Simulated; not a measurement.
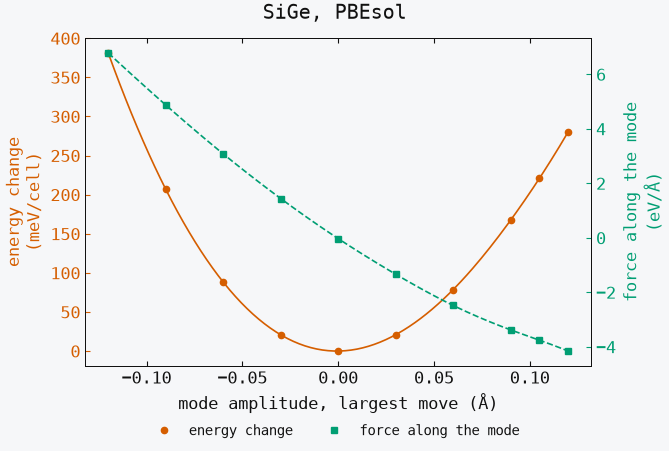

Method: a normal mode of the cell frozen into a crystal at growing amplitude, by plane-wave density functional theory with PAW datasets, free energies less that of the undisturbed cell; scalar-relativistic. Level: PBEsol, no spin polarisation.

```csv
setting,value
wave cutoff,420 eV
k mesh,12×12×6
occupations,Gaussian
smearing width,0.03 eV
k shift,"(0, 0, 0) (mesh steps)"
start,as given
```

The given structure:
```xyz
4
Lattice="3.9045 0.0000 0.0000 -1.9522 3.3814 0.0000 0.0000 0.0000 6.4508" Properties=species:S:1:pos:R:3 pbc="T T T"
Si    1.9522    1.1271    5.6419
Si    0.0000    2.2542    2.4165
Ge    1.9522    1.1271    3.2279
Ge    0.0000    2.2542    0.0025
```

Displacement pattern for amplitude 1 (x, y, z for each atom, in the order of the cell):
| atom | x | y | z |
| --- | --- | --- | --- |
| Si1 | 0.00 | 0.00 | 1.00 |
| Si2 | 0.00 | 0.00 | 1.00 |
| Ge3 | 0.00 | 0.00 | −0.39 |
| Ge4 | 0.00 | 0.00 | −0.39 |

Caption: Energy change and force along the mode against mode amplitude for SiGe, space group P6_3mc (No. 186).

The energy rises on both sides of the starting structure, which is therefore the lowest of these points. The energy change is 381.1 meV/cell at mode amplitude −0.120 Å and 280.2 meV/cell at 0.120 Å; the lowest computed point is at mode amplitude 0.000 Å (0.0 meV/cell). The force along the mode falls from 6.8 eV/Å at mode amplitude −0.120 Å to −4.2 eV/Å at 0.120 Å, and changes sign near −0.001 Å. The harmonic force constant k (E = k x²/2 near the start) is 46.2 eV/Å². The phonon wavenumber is 402 cm⁻¹.

Keep in mind: gap closes along the scan on a mesh chosen for the insulator; narrow smearing for a metal; reference crystal is not relaxed.

Timing: 10 of the runs behind this (PBEsol single point; inputs of 4 atoms) took 8.6 to 13 s of wall time each (median 10 s), on 2 threads of Intel Xeon Platinum 8259CL (Skylake/Cascade Lake). Launch command: `dft run input.yaml --threads 2 --pin off --max-ram 5120MiB --backend cpu --events-out ev --progress --plain --runs-dir out`. The hosts were shared, and the program was a development build.
